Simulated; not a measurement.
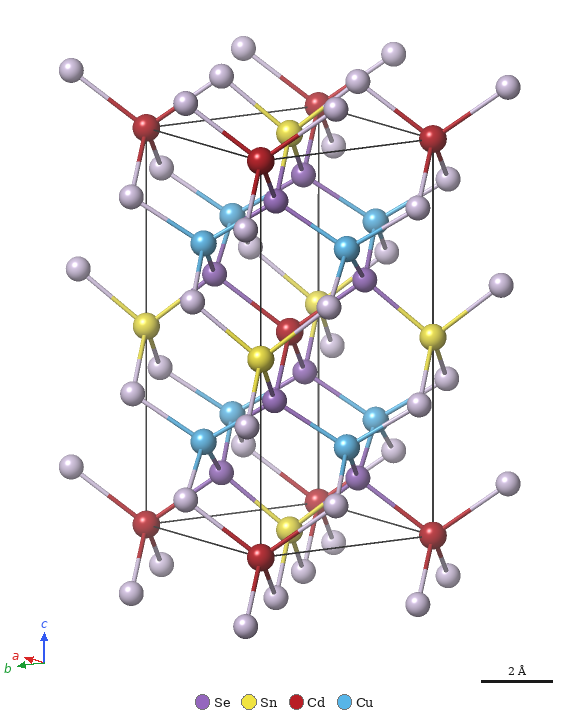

The figure gives a ball-and-stick picture of the atoms, viewed from a general direction. Lines trace the edges of the conventional unit cell. Atoms of adjacent cells appear where they bond to atoms in the box, in fainter colours.

Lattice parameters: a = 5.83 Å, b = 5.83 Å, c = 11.40 Å, α = 90.00°, β = 90.00°, γ = 90.00°.

Treated as bonds: Cd–Se up to 3.37 Å, Cu–Se up to 3.06 Å, Se–Sn up to 3.17 Å (cut-off distances).

The composition is CdCu2SnSe4.

> Which Bravais lattice does it have?

Body-centred tetragonal.

> Name the space group.

I-42m (No. 121), with Se on 8i, Sn on 2b, Cd on 2a and Cu on 4d.

> What are the neighbours of Cd?

Four Se in a tetrahedral arrangement at about 2.7 Å.

> Describe the bonded network.

The bonds build a three-dimensional framework.

The structure was taken from a structure as deposited in the Crystallography Open Database. Earlier steps of the study may have refined or changed the cell and positions. A calculation with the program used it as input.

Cost: the run behind this (8 atoms in its input) took 40 s of wall time on 2 threads of Arm Neoverse V1. Launch command: `dft run input.yaml --threads 2 --pin off --max-ram 5120MiB --backend cpu --events-out ev --progress --plain --runs-dir out`. The host was shared with other jobs. The program was a development build.
